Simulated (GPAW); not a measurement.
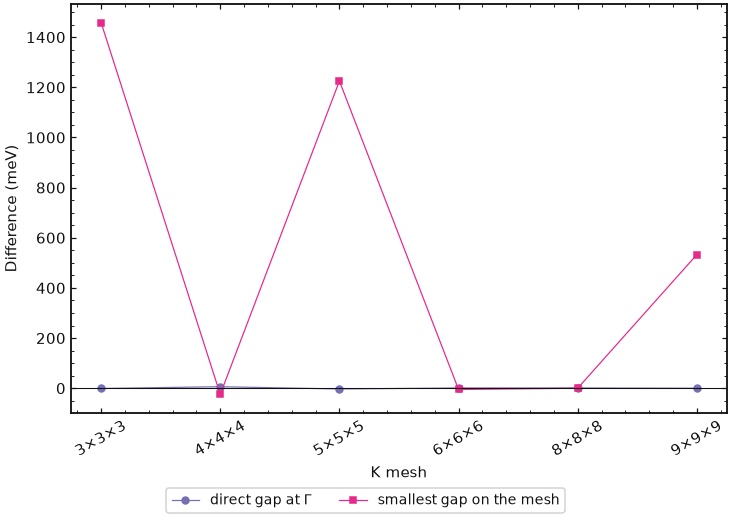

Gaps of Cu₃N, space group Pm-3m, 4 atoms in the cell (cubic a = 3.807 Å) as the k mesh is raised, all else fixed. The plot shows differences from the last run, and for the smallest gap from the finest mesh that holds both band edges. The cell is at −8 GPa in LDA. Method: LDA, the program's PAW data sets (release 1.2.1) made for this functional, no spin polarisation, no spin-orbit coupling, 800 eV cutoff, Fermi-Dirac smearing of 0.05 eV (GPAW 26.7.0).

Question: Which k mesh is enough for 10 meV?

Answer: The direct gap at Γ stays within 10 meV of the last run throughout. The smallest gap needs the band edges (R and M) on the mesh. The meshes that have them give 0.180 eV (4×4×4), 0.200 eV (6×6×6) and 0.205 eV (8×8×8), the last being the best value; the others give 1.663 eV (3×3×3), 1.430 eV (5×5×5) and 0.738 eV (9×9×9).

| k mesh | direct gap at Γ (eV) | smallest gap on the mesh (eV) |
| --- | --- | --- |
| 3×3×3 | 2.859 | 1.663 |
| 4×4×4 | 2.866 | 0.180 |
| 5×5×5 | 2.857 | 1.430 |
| 6×6×6 | 2.861 | 0.200 |
| 8×8×8 | 2.861 | 0.205 |
| 9×9×9 | 2.860 | 0.738 |

LDA, GGA and most meta-GGA functionals understate gaps.

Run times: 6 timed runs behind this needed 7 to 39 s of wall time each (median 19 s), on one thread of Intel Xeon Platinum 8488C (Sapphire Rapids). The hosts were shared with other jobs, which can slow a run.
